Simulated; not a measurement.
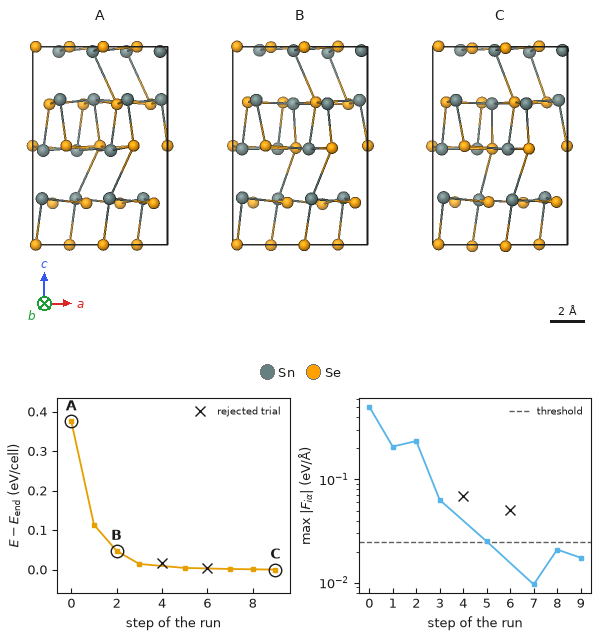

Frames of a relaxation of a defect cell of composition Sn₁₅Se₁₆, marked on the history of the run. The picture is a ball-and-stick view of the cell of the calculation (origin shifted), seen along the b axis.

Case: Sn vacancy (site c), charge +0, atoms relaxed at the host's cell.

Level of theory: DFT PBE, scalar-relativistic, plane waves, PAW. Settings: plane-wave cutoff 420 eV; k-point mesh 2 × 2 × 2; occupations gaussian; smearing width 0.01 eV; collinear spin; atoms relaxed in a fixed cell; force threshold 0.025 eV/Å; at most 45 steps.

What happens along the run?

Answer. The largest moves, 0.50 Å, are those of Se atoms. By element the largest moves are Se 0.50 Å, Sn 0.27 Å. The cell doesn't change. Some distances before and after: Se–Sn 3.439 → 3.037 Å, Se–Sn 3.543 → 3.210 Å, Se–Sn 3.439 → 3.215 Å, Se–Sn 3.543 → 3.348 Å. Bond angles that change, for instance: Sn–Se–Sn 101.5° → 91.5°, Sn–Se–Sn 101.5° → 92.9°, Sn–Se–Sn 101.5° → 94.1°. The energy falls by 0.375 eV per cell of the calculation in 7 accepted moves (9 points after the start). Largest force component: 0.51 eV/Å at the start, 0.017 eV/Å at the end. The line search rejected the trial steps at points 4, 6 of the run, counted from 0. The program noted that the starting moments weren't kept. The run may lie on a higher electronic state than the lowest, so the end point isn't shown to be the ground-state structure. From step 0 to 2: Se atoms move most (0.28 Å), energy −0.328 eV per cell of the calculation. From step 2 to 9: Se atoms move most (0.24 Å), energy −47.4 meV per cell of the calculation.

| step | E − E(0), meV/atom | largest force component, eV/Å | note |
| --- | --- | --- | --- |
| 0 | 0.00 | 0.5088 |  |
| 1 | -8.43 | 0.2085 |  |
| 2 | -10.57 | 0.2359 |  |
| 3 | -11.64 | 0.0634 |  |
| 4 | -11.59 | 0.0695 | rejected |
| 5 | -11.96 | 0.0251 |  |
| 6 | -11.95 | 0.0507 | rejected |
| 7 | -12.05 | 0.0096 |  |
| 8 | -12.08 | 0.0209 |  |
| 9 | -12.10 | 0.0174 |  |

Timing: the PBE relaxation behind this (31 atoms in its input) took 12 min on 4 threads of Intel Xeon 6975P-C (Granite Rapids), with a peak memory of 5.9 GiB. The command was `dft run input.yaml --threads 4 --pin off --max-ram 10240MiB --backend cpu --events-out ev --progress --plain --runs-dir out`. The machine was shared with other jobs. The program was a development build.
